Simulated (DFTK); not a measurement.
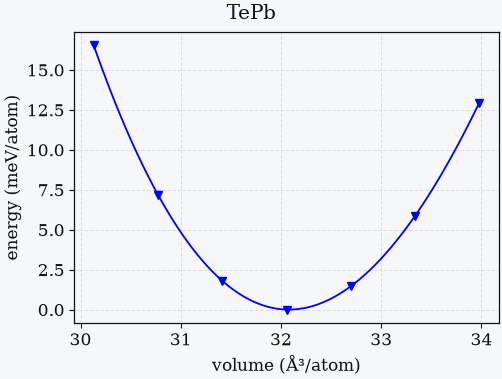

The picture above shows the energy against volume for TePb, space group Pm-3m (No. 221).

Starting cell:
```cif
data_structure
_symmetry_space_group_name_H-M 'P 1'
_symmetry_Int_Tables_number 1
_cell_length_a 4.0023
_cell_length_b 4.0023
_cell_length_c 4.0023
_cell_angle_alpha 90.000
_cell_angle_beta 90.000
_cell_angle_gamma 90.000
_cell_volume 64.11
loop_
_atom_site_label
_atom_site_type_symbol
_atom_site_fract_x
_atom_site_fract_y
_atom_site_fract_z
_atom_site_occupancy
Pb1 Pb 0.00000 0.00000 0.00000 1
Te1 Te 0.50000 0.50000 0.50000 1
```

Method: plane-wave DFT, no spin polarisation; energies at scaled volumes of the given cell, shape and fractions fixed, counted from the fit's minimum, third-order Birch-Murnaghan fit (DFTK 0.8.2). Level: PBE.

- k mesh: 7×7×7
- occupations: Fermi–Dirac
- smearing width: 0.05 eV
- potentials: dojo.nc.sr.pbe.v0_4_1.standard
- wave cutoff: 1088 eV

From this curve and the settings, what does the calculation give for the pressure at the same points?

The pressure falls from 2.85 GPa at volume 30.13 Å³/atom to −2.10 GPa at 33.98 Å³/atom, and changes sign near 32.06 Å³/atom.

```json
{"volume (Å³/atom)": "30.13", "pressure (GPa)": "2.85"}
{"volume (Å³/atom)": "30.77", "pressure (GPa)": "1.81"}
{"volume (Å³/atom)": "31.41", "pressure (GPa)": "0.87"}
{"volume (Å³/atom)": "32.05", "pressure (GPa)": "0.01"}
{"volume (Å³/atom)": "32.70", "pressure (GPa)": "-0.76"}
{"volume (Å³/atom)": "33.34", "pressure (GPa)": "-1.46"}
{"volume (Å³/atom)": "33.98", "pressure (GPa)": "-2.10"}
```

Limits of the calculation: spin-orbit coupling left out, heavy elements.

Timing: the PBE equation of state behind this (2 atoms in its input) took 14 min of wall time on one thread of AMD EPYC 7R43 (Zen 3). Launch command: `julia --threads=1 run.jl`. The host was shared with other jobs, which can slow a run.
